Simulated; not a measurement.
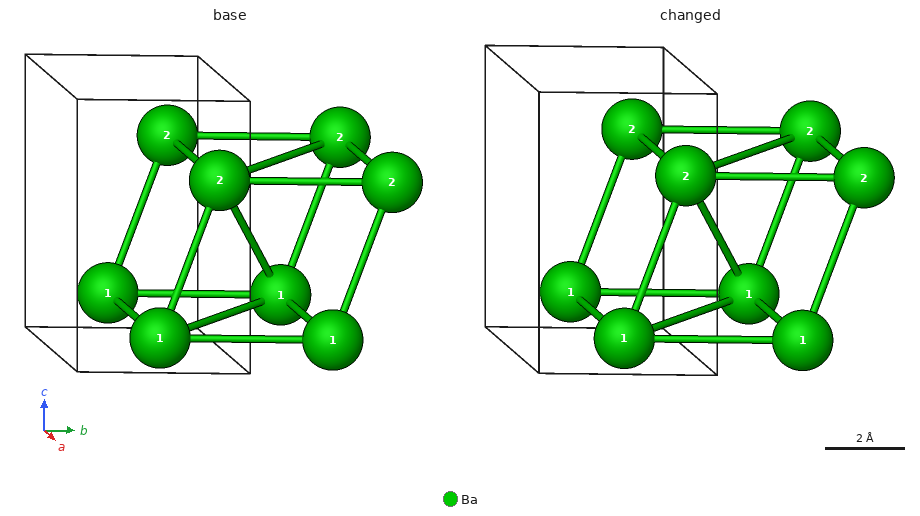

Left: a symmetric starting cell of Ba. Right: the same structure after one change, at the same scale. A ball-and-stick model of the cell of the calculation, repeated 2 × 2 × 1 with one cell outlined, seen slightly off an axis.

The calculation used DFT r2SCAN, scalar-relativistic, plane waves, PAW. (plane-wave cutoff 500 eV; k-point mesh 10 × 10 × 6; occupations gaussian; smearing width 0.1 eV; no spin polarisation)

### Which change leads from the left to the right?

All lengths are scaled by +3.2 % (volume +10.0 %), the atoms keeping their fractional coordinates. No relaxation follows. The starting cell wasn't computed here and needn't be at equilibrium, so the pressure needn't be due to the change alone.

### What does the change do?

The pressure is −0.7 GPa (not all of it need come from the change, since the unchanged cell can be under pressure at this level too). The largest forces, 0.019 eV/Å, act on Ba1 and Ba2. Near-neighbour distances before and after: Ba–Ba 5.034 → 5.196 Å, Ba–Ba 4.407 → 4.549 Å, Ba–Ba 4.386 → 4.527 Å, Ba–Ba 4.370 → 4.511 Å. The space group stays Cmcm (No. 63).

Run time: the r2SCAN single point behind this (2 atoms in its input) took 32 s on one thread (processor not recorded). The program was a development build.
